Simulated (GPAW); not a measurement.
# CuO (Cccm) in GPAW: notebook

One crystal, CuO, is run at these levels: LDA+U; tasks: single point.

Everything below comes from runs of GPAW 26.7.0. Logs are shortened: lines on timing, memory, paths and dates and some standing lists are left out, and cuts for length are marked. The log counts tension as positive stress, the text compression.

### Step 1. The crystal as given

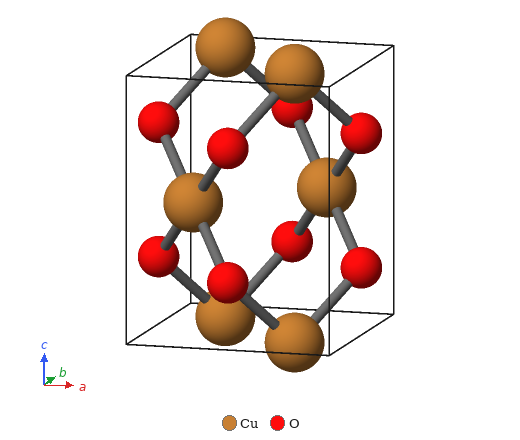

The structure, seen slightly off an axis (copper orange, oxygen red).

Measurements of this composition are mostly on another form, of space group No. 15.

### Step 2. Single point, LDA+U

run.py

```python
from ase import Atoms
from ase.dft.bandgap import bandgap
from ase.io import write
from ase.units import GPa
from gpaw import GPAW, PW

atoms = Atoms(['Cu', 'Cu', 'O', 'O'],
              cell=[[1.990968, -2.15355, 0.0],
                    [1.990968, 2.15355, 0.0],
                    [0.0, 0.0, 5.155928]],
              scaled_positions=[[0.5, 0.0, 0.0],
                                [0.0, 0.5, 0.5],
                                [0.5, 0.5, 0.25],
                                [0.5, 0.5, 0.75]],
              pbc=True)

calc = GPAW(mode=PW(800),
            xc='LDA',
            kpts={'size': (9, 9, 5), 'gamma': True},
            occupations={'name': 'fermi-dirac', 'width': 0.05},
            setups={'Cu': ':d,4.0'},
            nbands=33,
            convergence={'density': 1e-05, 'energy': 1e-05},
            maxiter=150,
            txt='gpaw.txt')
atoms.calc = calc
energy = atoms.get_potential_energy()
forces = atoms.get_forces()
stress = atoms.get_stress()
calc.write('gs.gpw')
write('result.traj', atoms)
print(f'Energy: {energy:.6f} eV')
print('Forces (eV/A):')
print(forces.round(4))
print('Stress (GPa):', (stress / GPa).round(3))
print('Fermi level:', round(calc.get_fermi_level(), 4), 'eV')
print(f'Gap: {bandgap(calc)[0]:.4f} eV, direct: {bandgap(calc, direct=True)[0]:.4f} eV')
```

Potentials or basis: the program's PAW data sets (release 1.2.1) made for this functional, pw.

Started as:

```bash
$ OMP_NUM_THREADS=1 python run.py
```

gpaw.txt:

```text
__  _  _
 | _ |_)|_||  |
 |__||  | ||/\| - 26.7.0

Input parameters:
  mode=PW(ecut=800.0),
  convergence={'density': 1e-05, 'energy': 1e-05},
  kpts=MonkhorstPack(size=(9, 9, 5), gamma=True),
  maxiter=150,
  nbands=33,
  occupations=Occupations(name='fermi-dirac', width=0.05),
  setups={'Cu': ':d,4.0'},
  xc=XC(name='LDA')

Diagonalizing LCAO Hamiltonian
Converting LCAO to pw mode

         CO

          O

       Cu

Atoms  # Å, Bohr magnetons
|   | symbol |        x |         y |        z |    initial magnetic moments |
|---|--------|----------|-----------|----------|-----------------------------|
| 0 |     Cu | 0.995484 | -1.076775 | 0.000000 | ( 0.0000,  0.0000,  0.0000) |
| 1 |     Cu | 0.995484 |  1.076775 | 2.577964 | ( 0.0000,  0.0000,  0.0000) |
| 2 |      O | 1.990968 |  0.000000 | 1.288982 | ( 0.0000,  0.0000,  0.0000) |
| 3 |      O | 1.990968 |  0.000000 | 3.866946 | ( 0.0000,  0.0000,  0.0000) |

Unit cell  # Å
| periodic |        x |         y |        z |  lengths |    angles |
|----------|----------|-----------|----------|----------|-----------|
|      yes | 1.990968 | -2.153550 | 0.000000 | 2.932871 | 90.000000 |
|      yes | 1.990968 |  2.153550 | 0.000000 | 2.932871 | 90.000000 |
|      yes | 0.000000 |  0.000000 | 5.155928 | 5.155928 | 94.492917 |

Number of symmetries: 4
Symmetry operations  # r_c * U_cc + t_c -> r_c
|   | kind |            matrix            |
|---|------|------------------------------|
| 0 |  E   |  1, 0, 0,  0, 1, 0,  0, 0, 1 |
| 1 |  σ   |  1, 0, 0,  0, 1, 0,  0, 0,-1 |
| 2 |  C2  | -1, 0, 0,  0,-1, 0,  0, 0, 1 |
| 3 |  i   | -1, 0, 0,  0,-1, 0,  0, 0,-1 |

BZ-sampling:
  Number of BZ points: 405
  Number of IBZ points: 123

  Monkhorst-Pack size: [9, 9, 5]
  Monkhorst-Pack shift: [0, 0, 0]

K-points  # in reciprocal-cell coordinates
|     |                                coordinates |     weight |
|-----|--------------------------------------------|------------|
|   0 | (  0.00000000,   0.00000000,   0.00000000) | 0.00246914 |
|   1 | (  0.00000000,   0.00000000,   0.20000000) | 0.00493827 |
|   2 | (  0.00000000,   0.00000000,   0.40000000) | 0.00493827 |
|   3 | (  0.00000000,   0.11111111,   0.00000000) | 0.00493827 |
|   4 | (  0.00000000,   0.11111111,   0.20000000) | 0.00987654 |
|   5 | (  0.00000000,   0.11111111,   0.40000000) | 0.00987654 |
|   6 | (  0.00000000,   0.22222222,   0.00000000) | 0.00493827 |
|   7 | (  0.00000000,   0.22222222,   0.20000000) | 0.00987654 |
|   8 | (  0.00000000,   0.22222222,   0.40000000) | 0.00987654 |
|   9 | (  0.00000000,   0.33333333,   0.00000000) | 0.00493827 |
| ... |                                            |            |
| 122 | (  0.44444444,   0.44444444,   0.40000000) | 0.00987654 |

Plane wave coefficients: 2289
Cutoff: 800.0 eV

Spin-components: 1 (collinear spins)
Bands:           33
Projectors:      22
Spin-degeneracy: 2
Datatype:        complex128

Parallelization:
  kpt:    1
  domain: 1
  band:   1

Density:
  Valence electrons: 34.0
  Components: 1
  Grid points: [20 20 35]
  Charge: 0.0  # |e|

Potential:
  Grid points: [20 20 35]

species:
  Cu:
    name:    Copper
    Z:       29.0
    valence: 11
    core:    18
    charge:  0.0  # [|e|]
    Hubbard: {U: 4.0,  # eV
              l: 2,
              scale: True}
    compensation charges:
      type: gauss
      rc: 0.33  # [Å]
      lmax: 2
    cutoffs:
      filter: 2.06  # [Å]
      core: 2.43  # [Å]
    projectors
    | kind |    occ | energy [eV] | rcut [Å] |
    |------|--------|-------------|----------|
    |   4s |  1.000 |      -4.857 |    1.164 |
    |   4p |  0.000 |      -0.783 |    1.164 |
    |   3d | 10.000 |      -5.324 |    1.058 |
    |    s |        |      22.354 |    1.164 |
    |    p |        |      26.429 |    1.164 |
    |    d |        |      21.887 |    1.058 |

    Using partial waves for Cu as LCAO basis

  O:
    name:    Oxygen
    Z:       8.0
    valence: 6
    core:    2
    charge:  0.0  # [|e|]
    compensation charges:
      type: gauss
      rc: 0.21  # [Å]
      lmax: 2
    cutoffs:
      filter: 1.17  # [Å]
      core: 0.83  # [Å]
    projectors
    | kind |    occ | energy [eV] | rcut [Å] |
    |------|--------|-------------|----------|
    |   2s |  2.000 |     -23.752 |    0.688 |
    |   2p |  4.000 |      -9.195 |    0.598 |
    |    s |        |       3.459 |    0.688 |
    |    p |        |      18.016 |    0.598 |
    |    d |        |       0.000 |    0.619 |

    Using partial waves for O as LCAO basis

Reference energy: -93958.010232  # eV

eigensolver:
  PPCG
  Converge bands: occupied
  niter=2

density mixing:
  MSR1-Mixer
  Pratt-step length: 0.05
  Maximum mixing coefficient: 0.75
  Old densities: 10
  SVD Regularization: 0.005
  Good broyden scale: 1.0
  Trust region scale: 1.0
  Backstep threshold: 4.0
  History deletion threshold: 6.0
  Fourier metric: weight=20.0, sigma=0.015

occupation numbers:
  Fermi-Dirac:
    width: 0.0500  # eV

poisson solver:
  ecut: 6400.0  # eV

xc functional:
  name: None

convergence criteria:
- Maximum integral of absolute [dens]ity change: 1e-05 electrons / valence electron
- Maximum [total energy] change in last 3 cyles: 1e-05 eV / valence electron
- Maximum integral of absolute [eigenst]ate change: 4e-08 eV^2 / valence electron
maximum number of iterations: 150

SCF iterations
|iter     | |      energy | eigst |  dens |
|---------|-|-------------|-------|-------|
|iter:   1| |  -26.183929 | +0.12 |       |
|iter:   2| |  -24.761357 | -1.89 | -0.97 |
|iter:   3| |  -22.780337 | -1.32 | -1.05 |
|iter:   4| |  -22.756046 | -3.11 | -1.62 |
|iter:   5| |  -22.755069 | -3.21 | -1.79 |
|iter:   6| |  -22.764593 | -3.26 | -2.20 |
|iter:   7| |  -22.748629 | -3.73 | -2.15 |
|iter:   8| |  -22.748687 | -5.64 | -3.05 |
|iter:   9| |  -22.748748c| -5.52 | -3.20 |
|iter:  10| |  -22.748748c| -7.72c| -4.51 |
|iter:  11| |  -22.748748c| -8.84c| -4.99 |
|iter:  12| |  -22.748748c| -9.18c| -5.83c|

Converged in 12 steps
Energy contributions relative to reference atoms: (reference = -93958.010232)

Energy contributions:
  Kinetic:          17.131295
  Coulomb:         -21.190103
  Zero:              0.501801
  External:          0.000000
  Xc:              -19.182080
  Entropy:          -0.019322
  Spinorbit:         0.000000
  ----------------------------
  Free energy:     -22.758409
  Extrapolated:    -22.748748

dipole moment: (-8.587234, -0.000000, -11.119004)  # |e|*Ang

Fermi level: 4.853
Eigenvalues  # (at kpt = [0.000, 0.000, 0.000])
| band index |      eig [eV] | occ [0-2] |
|------------|---------------|-----------|
|          0 |       -14.393 |     2.000 |
|        ... |               |           |
|          8 |         1.574 |     2.000 |
|          9 |         1.609 |     2.000 |
|         10 |         1.645 |     2.000 |
|         11 |         1.687 |     2.000 |
|         12 |         1.696 |     2.000 |
|         13 |         1.710 |     2.000 |
[... 8 lines left out ...]
|         22 |        19.641 |     0.000 |
|         23 |        19.762 |     0.000 |
|        ... |               |           |
|         32 |        29.037 |     0.000 |

No gap
No difference between direct/indirect transitions

Forces  # eV/Ang
|       x |       y |        z |
|---------|---------|----------|
| 0.00000 | 0.00000 |  0.00000 |  # Cu   0
| 0.00000 | 0.00000 |  0.00000 |  # Cu   1
| 0.00000 | 0.00000 | -0.00006 |  # O    2
| 0.00000 | 0.00000 |  0.00006 |  # O    3

Stress tensor  # eV/Ang^3
|        x |        y |        z |
|----------|----------|----------|
| 0.058717 | 0.000000 | 0.000000 |
| 0.000000 | 0.067772 | 0.000000 |
| 0.000000 | 0.000000 | 0.081468 |

# Writing to gs.gpw (mode='')
```

Run time: 2.4 min. Hardware: 1 thread of Arm Neoverse V2, shared host; peak memory 0.36 GiB.

What came out:

- Free energy: -22.7584 eV
- Pressure: -11.1 GPa
- Band gap on the k mesh: none (metal or under the smearing width)

Stress tensor (GPa, compression positive):
```
 -9.41   0.00   0.00
  0.00 -10.86   0.00
  0.00   0.00 -13.05
```

Caveat: the run has no spin polarisation, though such a crystal can be magnetic.

### Step 3. Single point, LDA+U

Changes to run.py since step 2:

```diff
@@ -20,3 +20,3 @@
             occupations={'name': 'fermi-dirac', 'width': 0.05},
-            setups={'Cu': ':d,4.0'},
+            setups={'Cu': ':d,5.0'},
             nbands=33,
```

Potentials or basis: the program's PAW data sets (release 1.2.1) made for this functional, pw.

Started as:

```bash
$ OMP_NUM_THREADS=1 python run.py
```

Wall time 2.5 min (1 thread of Arm Neoverse V2, shared host); peak memory 0.36 GiB.

Results (log left out):

- Free energy: -22.6206 eV
- Pressure: -11.2 GPa
- Band gap on the k mesh: none (metal or under the smearing width)

Stress tensor (GPa, compression positive):
```
 -9.55   0.00   0.00
  0.00 -10.87   0.00
  0.00   0.00 -13.05
```

Levels at points of the mesh, in eV from the Fermi level:
```csv
k point,band 13,band 14,band 15,band 16,band 17,band 18,band 19,band 20,band 21,band 22
"(0.00, 0.00, 0.00)",-3.10,-3.08,-2.75,-2.15,0.61,0.81,1.57,6.49,7.50,13.44
```

Caveat: the run has no spin polarisation, though such a crystal can be magnetic.

### Step 4. Single point, LDA+U

Changes to run.py since step 3:

```diff
@@ -20,3 +20,3 @@
             occupations={'name': 'fermi-dirac', 'width': 0.05},
-            setups={'Cu': ':d,5.0'},
+            setups={'Cu': ':d,6.0'},
             nbands=33,
```

Started as:

```bash
$ OMP_NUM_THREADS=1 python run.py
```

Run time: 2.4 min. Hardware: 1 thread of Arm Neoverse V2, shared host; peak memory 0.36 GiB.

The run converged. Its results:

| Quantity | Value |
| --- | --- |
| Free energy | -22.5080 eV |
| Pressure | -11.2 GPa |
| Band gap on the k mesh | none (metal or under the smearing width) |

Stress tensor (GPa, compression positive):
```
 -9.68   0.00   0.00
  0.00 -10.88   0.00
  0.00   0.00 -13.07
```

Levels at points of the mesh, in eV from the Fermi level:
| k point | band 14 | band 15 | band 16 | band 17 | band 18 | band 19 | band 20 | band 21 |
| --- | --- | --- | --- | --- | --- | --- | --- | --- |
| (0.00, 0.00, 0.00) | -3.02 | -2.91 | -2.09 | 0.61 | 0.81 | 1.61 | 6.57 | 7.55 |

Caveat: the run has no spin polarisation, though such a crystal can be magnetic.

### Step 5. Single point, LDA+U

Changes to run.py since step 4:

```diff
@@ -20,3 +20,3 @@
             occupations={'name': 'fermi-dirac', 'width': 0.05},
-            setups={'Cu': ':d,6.0'},
+            setups={'Cu': ':d,8.0'},
             nbands=33,
```

Started as:

```bash
$ OMP_NUM_THREADS=1 python run.py
```

Wall time 2.4 min (1 thread of Arm Neoverse V2, shared host); peak memory 0.36 GiB.

Results (log left out):

```yaml
Free_energy: -22.3580 eV
Pressure: -11.3 GPa
Band_gap_on_the_k_mesh: none (metal or under the smearing width)
```

Stress tensor (GPa, compression positive):
```
 -9.91   0.00   0.00
  0.00 -10.89   0.00
  0.00   0.00 -13.13
```

Levels at points of the mesh, in eV from the Fermi level:
```tsv
k point	band 13	band 14	band 15	band 16	band 17	band 18	band 19	band 20	band 21	band 22
(0.00, 0.00, 0.00)	-3.20	-2.91	-2.89	-1.96	0.61	0.82	1.70	6.75	7.67	13.62
```

Caveat: the run has no spin polarisation, though such a crystal can be magnetic.

### Step 6. The reference run

An earlier run on the cell as given: functional PBEsol; potentials or basis PAW data sets generated in the run's folder for this functional; cutoff 800 eV; basis pw; k mesh 9 × 9 × 5; occupations fermi-dirac, width 0.05 eV; no spin polarisation.

* Pressure: -3.7 GPa
* Band gap on the k mesh: none (metal or under the smearing width)

### Step 7. The runs side by side

```csv
level,potentials or basis,U,gap on the mesh (eV),pressure (GPa)
LDA+U,"the program's PAW data sets (release 1.2.1) made for this functional, pw",Cu d U = 4 eV,none,-11.1
LDA+U,"the program's PAW data sets (release 1.2.1) made for this functional, pw",Cu d U = 5 eV,none,-11.2
LDA+U,"the program's PAW data sets (release 1.2.1) made for this functional, pw",Cu d U = 6 eV,none,-11.2
LDA+U,"the program's PAW data sets (release 1.2.1) made for this functional, pw",Cu d U = 8 eV,none,-11.3
PBEsol,"PAW data sets generated in the run's folder for this functional, pw",-,none,-3.7
```

Alike in all rows: task single point; no spin polarisation; cell as given; k mesh 9 × 9 × 5; cutoff (eV) 800; smearing fermi-dirac 0.05 eV.

Caveats: the run has no spin polarisation, though such a crystal can be magnetic; semilocal functionals often make such compounds metallic where correlation or magnetic order opens a gap, which also shifts bond lengths (some runs).

Total energies depend on the potentials used, so only differences within one code and one set of settings carry meaning.
